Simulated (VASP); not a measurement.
# Run report: GaBO₃, single-point calculation

GaBO₃ (10 atoms in the cell), computed with Kohn-Sham DFT of a periodic cell, PBE, VASP PAW PBE potentials, hard, no spin polarisation (VASP 6.6.1).

The structure derives from an entry of the Crystallography Open Database. It belongs to a series of runs on one base structure; here: grid = ENCUT=700 k=2x2x2 ISMEAR=0 SIGMA=0.05 PREC=Accurate EDIFF=1e-07 LREAL=False ADDGRID=False LASPH=True.

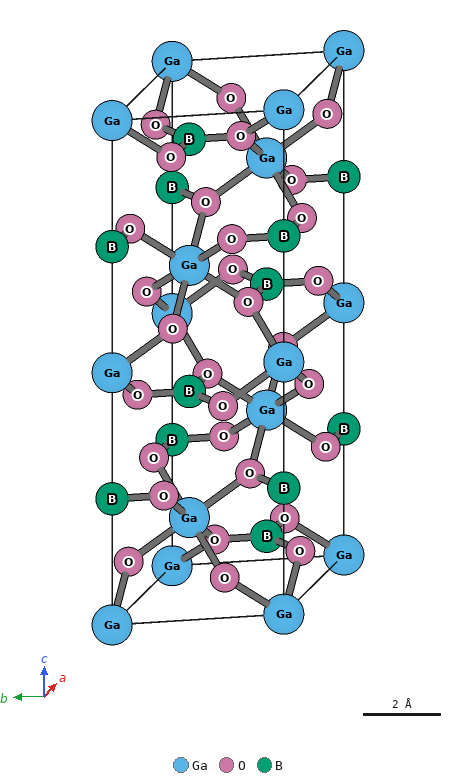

The input geometry (ball-and-stick view of the cell 3 times as large as that of the calculation, set on its symmetry axes, seen at an oblique angle).

## INCAR
```
SYSTEM = GaBO3
PREC = Accurate ; ENCUT = 700
EDIFF = 1E-7 ; ISMEAR = 0
SIGMA = 0.05 ; LREAL = .False.
LASPH = .True. ; NELM = 100
ALGO = Normal ; ISIF = 2
LWAVE = .False. ; LCHARG = .False.
GGA = PE ; ADDGRID = .False.
```

## KPOINTS
```
Automatic mesh
0
Gamma
  2 2 2
  0 0 0
```

## POSCAR
```
GaBO3
1.0
    2.2829500000      1.3180617970      4.7254666667
   -2.2829500000      1.3180617970      4.7254666667
    0.0000000000     -2.6361235941      4.7254666667
Ga O B
2 6 2
Direct
    0.5000000000      0.5000000000      0.5000000000
    0.0000000000      0.0000000000      0.0000000000
    0.7500000000      0.0520100000      0.4479900000
    0.0520100000      0.4479900000      0.7500000000
    0.4479900000      0.7500000000      0.0520100000
    0.2500000000      0.9479900000      0.5520100000
    0.9479900000      0.5520100000      0.2500000000
    0.5520100000      0.2500000000      0.9479900000
    0.7500000000      0.7500000000      0.7500000000
    0.2500000000      0.2500000000      0.2500000000
```

Launched with:
```bash
cat potpaw_PBE.64/Ga_h/POTCAR potpaw_PBE.64/O_h/POTCAR potpaw_PBE.64/B_h/POTCAR > POTCAR
mpirun -np 1 vasp_std > vasp.out
```

## OSZICAR
```
N       E                     dE             d eps       ncg     rms          rms(c)
DAV:   1     0.105508246204E+04    0.10551E+04   -0.42695E+04   320   0.281E+03
DAV:   2     0.154277471453E+03   -0.90080E+03   -0.86228E+03   344   0.731E+02
DAV:   3    -0.626975849037E+02   -0.21698E+03   -0.21122E+03   432   0.305E+02
DAV:   4    -0.770170281920E+02   -0.14319E+02   -0.14241E+02   392   0.818E+01
DAV:   5    -0.776163428252E+02   -0.59931E+00   -0.59894E+00   488   0.167E+01    0.170E+01
DAV:   6    -0.699825116538E+02    0.76338E+01   -0.27865E+01   520   0.637E+01    0.546E+00
DAV:   7    -0.698758636973E+02    0.10665E+00   -0.16169E+00   416   0.938E+00    0.330E+00
DAV:   8    -0.698540040081E+02    0.21860E-01   -0.31579E-01   408   0.513E+00    0.545E-01
DAV:   9    -0.698530457285E+02    0.95828E-03   -0.68453E-02   464   0.216E+00    0.293E-01
DAV:  10    -0.698538130140E+02   -0.76729E-03   -0.50117E-03   448   0.617E-01    0.121E-01
DAV:  11    -0.698539290595E+02   -0.11605E-03   -0.72290E-04   416   0.171E-01    0.439E-02
DAV:  12    -0.698539582568E+02   -0.29197E-04   -0.71500E-05   480   0.914E-02    0.788E-03
DAV:  13    -0.698539589357E+02   -0.67885E-06   -0.72907E-06   464   0.209E-02    0.212E-03
DAV:  14    -0.698539594179E+02   -0.48224E-06   -0.60597E-07   368   0.614E-03    0.609E-04
DAV:  15    -0.698539594315E+02   -0.13618E-07   -0.41696E-08   256   0.206E-03
   1 F= -.69853959E+02 E0= -.69853959E+02  d E =-.276091E-18
```

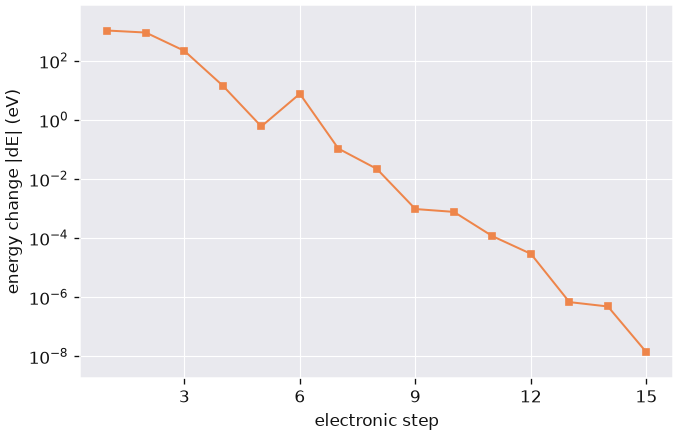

Convergence of the self-consistent field: energy change |dE| against the electronic step. It takes 15 electronic steps. The density is held fixed in the first few steps, and dE rises again when its update begins.

## Parts of OUTCAR
```
SYSTEM = GaBO3
   PREC = Accurate
   ENCUT = 700
   EDIFF = 1E-7
   ISMEAR = 0
   LREAL = .False.
   LASPH = .True.
   NELM = 100
   ISIF = 2
   GGA = PE

 Found      4 irreducible k-points:

 Following reciprocal coordinates:
            Coordinates               Weight
  0.000000  0.000000  0.000000      1.000000
  0.500000  0.000000  0.000000      3.000000
  0.500000  0.500000  0.000000      3.000000
  0.500000  0.500000  0.500000      1.000000
   k-points           NKPTS =      4   k-points in BZ     NKDIM =      4   number of bands    NBANDS=     40
   number of dos      NEDOS =    301   number of ions     NIONS =     10
   total plane-waves  NPLWV = 110592
   dimension x,y,z NGX =    48 NGY =   48 NGZ =   48
   dimension x,y,z NGXF=    96 NGYF=   96 NGZF=   96
   ions per type =               2   6   2
   NGX,Y,Z   is equivalent  to a cutoff of  14.75, 14.75, 14.75 a.u.
   NGXF,Y,Z  is equivalent  to a cutoff of  29.49, 29.49, 29.49 a.u.
 SYSTEM =  GaBO3
   PREC   = accura    normal or accurate (medium, high low for compatibility)
   ISTART =      0    job   : 0-new  1-cont  2-samecut
   ICHARG =      2    charge: 1-file 2-atom 10-const
   ISPIN  =      1    spin polarized calculation?
   LNONCOLLINEAR =      F non collinear calculations
   LSORBIT =      F    spin-orbit coupling
   LASPH  =      T    aspherical Exc in radial PAW
   ENCUT  =  700.0 eV  51.45 Ry    7.17 a.u.  11.67 11.67 11.67*2*pi/ulx,y,z
   NELM   =    100;   NELMIN=  2; NELMDL= -5     # of ELM steps
   EDIFF  = 0.1E-06   stopping-criterion for ELM
   LREAL  =      F    real-space projection
   EDIFFG = 0.1E-05   stopping-criterion for IOM
   NSW    =      0    number of steps for IOM
   IBRION =     -1    ionic relax: 0-MD 1-quasi-New 2-CG
   NFREE  =      0    steps in history (QN), initial steepest desc. (CG)
   ISIF   =      2    stress and relaxation
   ISYM   =      2    0-nonsym 1-usesym 2-fastsym
   POTIM  = 0.5000    time-step for ionic-motion
   TEBEG  =    0.0;   TEEND  =   0.0 temperature during run
   PSTRESS=    0.0 pullay stress
   NELECT =      68.0000    total number of electrons
   NUPDOWN=      -1.0000    fix difference up-down
   EMIN   =  10.00;   EMAX   =-10.00  energy-range for DOS
   EFERMI =   0.00;   METHOD = LEGACY
   ISMEAR =     0;   SIGMA  =   0.05  broadening in eV -4-tet -1-fermi 0-gaus
   EFERMI_NEDOS =   21; number of points for ismear=-14 and -15
   IALGO  =     38    algorithm
   IMIX   =      4    mixing-type and parameters
     AMIX     =   0.40;   BMIX     =  1.00
     AMIX_MAG =   1.60;   BMIX_MAG =  1.00
  volume/ion in A,a.u.               =       8.53        57.57
  Fermi-wavevector in a.u.,A,eV,Ry     =   1.517872  2.868362 31.346936  2.303935
  Thomas-Fermi vector in A             =   2.627069
   LORBIT       =      0    0 simple, 1 ext, 2 COOP (PROOUT), +10 PAW based schemes
   GGA     = PE    functional components
   LHFCALC =     F    Hartree Fock is set to
   AEXX    =    0.0000 exact exchange contribution
   IVDW    =     0    specifies the selected vdW correction
   LEPSILON=     F    determine dielectric tensor
   LRPA    =     F    only Hartree local field effects (RPA)
 non-spin polarized calculation
 Gauss-broadening in eV      SIGMA  =   0.05
  energy-cutoff  :      700.00
  volume of cell :       85.32
 maximum number of plane-waves:      3622
 NGX is ok and might be reduce to    48
   NGX = 23   NGY = 23   NGZ = 23

 number of electron      67.9999998 magnetization

 Free energy of the ion-electron system (eV)
  ---------------------------------------------------
  ext. energy  EPLUGINS =         0.00000000
  ---------------------------------------------------
  free energy    TOTEN  =       -69.85395943 eV

  energy without entropy =      -69.85395943  energy(sigma->0) =      -69.85395943

 E-fermi :   5.6777     XC(G=0): -11.8105     alpha+bet :-14.3772

 val. band max:        5.3703492023   @ k =   0.0000   0.0000   0.0000
 cond. band min:       9.6868403437   @ k =   0.0000   0.0000   0.0000
 fundamental gap:      4.3164911414
 Fermi energy:         5.6776729861

 k-point     1 :       0.0000    0.0000    0.0000
  band No.  band energies     occupation
      1     -14.7441      2.00000
      2     -13.3122      2.00000
      3     -12.3984      2.00000
      4     -12.3984      2.00000
      5     -11.9772      2.00000
      6     -11.9772      2.00000
      7      -7.4505      2.00000
      8      -7.4505      2.00000
      9      -7.2934      2.00000
     10      -7.2934      2.00000
     11      -7.2256      2.00000
     12      -7.1335      2.00000
     13      -7.1335      2.00000
     14      -7.1208      2.00000
     15      -6.7656      2.00000
     16      -6.7656      2.00000
     17      -2.1239      2.00000
     18      -1.5638      2.00000
     19      -1.5618      2.00000
     20      -0.8689      2.00000
     21      -0.8689      2.00000
     22       0.7066      2.00000
     23       0.7066      2.00000
     24       1.7016      2.00000
     25       1.8862      2.00000
     26       3.1596      2.00000
     27       3.1596      2.00000
     28       4.0382      2.00000
     29       4.0382      2.00000
     30       4.4727      2.00000
     31       4.6563      2.00000
     32       4.6563      2.00000
     33       5.3703      2.00000
     34       5.3703      2.00000
     35       9.6868      0.00000
     36      11.7637      0.00000
     37      12.7099      0.00000
     38      15.3701      0.00000
     39      15.7680      0.00000
     40      15.7697      0.00000

 k-point     2 :       0.5000    0.0000    0.0000
  band No.  band energies     occupation
      1     -13.7398      2.00000
      2     -13.7398      2.00000
      3     -12.5542      2.00000
      4     -12.5542      2.00000
      5     -12.3291      2.00000
      6     -12.3291      2.00000
      7      -7.2565      2.00000
      8      -7.2565      2.00000
      9      -7.2205      2.00000
     10      -7.2205      2.00000
     11      -7.1583      2.00000
     12      -7.1583      2.00000
     13      -7.1516      2.00000
     14      -7.1516      2.00000
     15      -7.1098      2.00000
     16      -7.1098      2.00000
     17      -1.8067      2.00000
     18      -1.8067      2.00000
     19      -0.3088      2.00000
     20      -0.3088      2.00000
     21       0.3219      2.00000
     22       0.3219      2.00000
     23       1.0193      2.00000
     24       1.0193      2.00000
     25       2.0867      2.00000
     26       2.0867      2.00000
     27       3.2432      2.00000
     28       3.2432      2.00000
     29       4.1844      2.00000
     30       4.1844      2.00000
     31       4.4393      2.00000
     32       4.4393      2.00000
     33       5.2115      2.00000
     34       5.2115      2.00000
     35      11.4535      0.00000
     36      11.4535      0.00000
     37      13.1957      0.00000
     38      13.1957      0.00000
     39      15.5724      0.00000
     40      15.5724      0.00000

 k-point     3 :       0.5000    0.5000    0.0000
  band No.  band energies     occupation
      1     -13.7289      2.00000
      2     -13.4751      2.00000
      3     -13.0428      2.00000
      4     -12.4348      2.00000
      5     -12.3553      2.00000
      6     -12.2514      2.00000
      7      -7.4441      2.00000
      8      -7.3372      2.00000
      9      -7.3354      2.00000
     10      -7.2356      2.00000
     11      -7.1811      2.00000
     12      -7.1501      2.00000
     13      -7.1375      2.00000
     14      -7.1171      2.00000
     15      -7.0540      2.00000
     16      -6.8471      2.00000
     17      -2.3065      2.00000
     18      -0.8549      2.00000
     19      -0.3916      2.00000
     20      -0.0686      2.00000
     21       0.3190      2.00000
     22       0.3543      2.00000
     23       0.9317      2.00000
     24       1.7672      2.00000
     25       2.1886      2.00000
     26       2.4348      2.00000
     27       2.5035      2.00000
     28       3.0203      2.00000
     29       3.1263      2.00000
     30       4.0701      2.00000
     31       4.3280      2.00000
     32       4.5182      2.00000
     33       4.9689      2.00000
     34       5.2757      2.00000
     35      11.7769      0.00000
     36      12.6754      0.00000
     37      13.1748      0.00000
     38      13.2996      0.00000
     39      14.2830      0.00000
     40      15.2509      0.00000

 k-point     4 :       0.5000    0.5000    0.5000
  band No.  band energies     occupation
      1     -14.0958      2.00000
      2     -14.0958      2.00000
      3     -12.2012      2.00000
      4     -12.2012      2.00000
      5     -12.2012      2.00000
      6     -12.2012      2.00000
      7      -7.2196      2.00000
      8      -7.2196      2.00000
      9      -7.2196      2.00000
     10      -7.2196      2.00000
     11      -7.1617      2.00000
     12      -7.1617      2.00000
     13      -7.1120      2.00000
     14      -7.1120      2.00000
     15      -7.1120      2.00000
     16      -7.1120      2.00000
     17      -2.1099      2.00000
     18      -2.1099      2.00000
     19      -0.0156      2.00000
     20      -0.0156      2.00000
     21      -0.0156      2.00000
     22      -0.0156      2.00000
     23       0.6202      2.00000
     24       0.6202      2.00000
     25       2.7707      2.00000
     26       2.7707      2.00000
     27       3.6029      2.00000
     28       3.6029      2.00000
     29       3.6029      2.00000
     30       3.6029      2.00000
     31       4.8290      2.00000
     32       4.8290      2.00000
     33       4.8290      2.00000
     34       4.8290      2.00000
     35      10.7167      0.00000
     36      10.7167      0.00000
     37      13.4857      0.00000
     38      13.4857      0.00000
     39      16.9744      0.00000
     40      16.9934      0.00000

------------------------ aborting loop because EDIFF is reached ----------------------------------------

  FORCE on cell =-STRESS in cart. coord.  units (eV):
  Direction    XX          YY          ZZ          XY          YZ          ZX
  --------------------------------------------------------------------------------------
  -------------------------------------------------------------------------------------
  Total       -2.8158924     -2.8158924     -3.8733481      0.0000000      0.0000000      0.0000000
  in kB      -52.8808594    -52.8808594    -72.7392779      0.0000000      0.0000000      0.0000000
  external PRESSURE =     -59.5003322 kB  Pullay stress =       0.0000000 kB

 VOLUME and BASIS-vectors are now :
 -----------------------------------------------------------------------------
  energy-cutoff  :      700.00
  volume of cell :       85.32
      direct lattice vectors                 reciprocal lattice vectors
     2.282950000  1.318061797  4.725466667     0.219014871  0.126448295  0.070539770
    -2.282950000  1.318061797  4.725466667    -0.219014871  0.126448295  0.070539770
     0.000000000 -2.636123594  4.725466667     0.000000000 -0.252896590  0.070539770

 POSITION                                       TOTAL-FORCE (eV/Angst)
 -----------------------------------------------------------------------------------
      0.00000     -0.00000      7.08820         0.000000      0.000000      0.000000
      0.00000      0.00000      0.00000         0.000000      0.000000      0.000000
      1.59348     -0.12386      5.90683         0.038199     -0.066162      0.000000
     -0.90400     -1.31806      5.90683        -0.076397      0.000000     -0.000000
     -0.68947      1.44192      5.90683         0.038199      0.066162      0.000000
     -1.59348      0.12386      8.26957        -0.038199      0.066162      0.000000
      0.90400      1.31806      8.26957         0.076397      0.000000     -0.000000
      0.68947     -1.44192      8.26957        -0.038199     -0.066162      0.000000
      0.00000     -0.00000     10.63230         0.000000      0.000000      0.000000
      0.00000     -0.00000      3.54410        -0.000000      0.000000      0.000000
 -----------------------------------------------------------------------------------
    total drift:                                0.000000     -0.000000      0.000000

  FREE ENERGIE OF THE ION-ELECTRON SYSTEM (eV)
  ---------------------------------------------------
  free  energy   TOTEN  =       -69.8539594315 eV

  energy  without entropy=      -69.8539594315  energy(sigma->0) =      -69.85395943
```

## CONTCAR
```
GaBO3
   1.00000000000000
     2.2829500000000000    1.3180617969999999    4.7254666667000000
    -2.2829500000000000    1.3180617969999999    4.7254666667000000
     0.0000000000000000   -2.6361235940999999    4.7254666667000000
  Ga              O               B
     2     6     2
Direct
     0.5000000000000000    0.5000000000000000    0.5000000000000000
     0.0000000000000000    0.0000000000000000    0.0000000000000000
     0.7500000000000000    0.0520100000000028    0.4479899999999972
     0.0520100000000028    0.4479899999999972    0.7500000000000000
     0.4479899999999972    0.7500000000000000    0.0520100000000028
     0.2500000000000000    0.9479899999999972    0.5520100000000028
     0.9479899999999972    0.5520100000000028    0.2500000000000000
     0.5520100000000028    0.2500000000000000    0.9479899999999972
     0.7500000000000000    0.7500000000000000    0.7500000000000000
     0.2500000000000000    0.2500000000000000    0.2500000000000000

  0.00000000E+00  0.00000000E+00  0.00000000E+00
  0.00000000E+00  0.00000000E+00  0.00000000E+00
  0.00000000E+00  0.00000000E+00  0.00000000E+00
  0.00000000E+00  0.00000000E+00  0.00000000E+00
  0.00000000E+00  0.00000000E+00  0.00000000E+00
  0.00000000E+00  0.00000000E+00  0.00000000E+00
  0.00000000E+00  0.00000000E+00  0.00000000E+00
  0.00000000E+00  0.00000000E+00  0.00000000E+00
  0.00000000E+00  0.00000000E+00  0.00000000E+00
  0.00000000E+00  0.00000000E+00  0.00000000E+00
```

## Summary

- outcome: converged
- space group (tolerance 0.01 Å): R-3c (167)
- electrons treated: 68
- free energy: −69.8540 eV
- Fermi energy: 5.678 eV
- gap on the k-point mesh: 4.32 eV
- pressure: −5.95 GPa
- largest force (length of the vector): 0.076 eV/Å
- hardware: 1 thread of Intel Xeon @ 2.50GHz (Skylake/Cascade Lake), 128 GiB of memory available, shared host
- wall time: 78 s
- peak memory: 0.31 GiB

Settings chosen away from the usual ones: grid = ENCUT=700 k=2x2x2 ISMEAR=0 SIGMA=0.05 PREC=Accurate EDIFF=1e-07 LREAL=False ADDGRID=False LASPH=True. The settings depart from the standard set-up of this series, which can bear on the numbers.
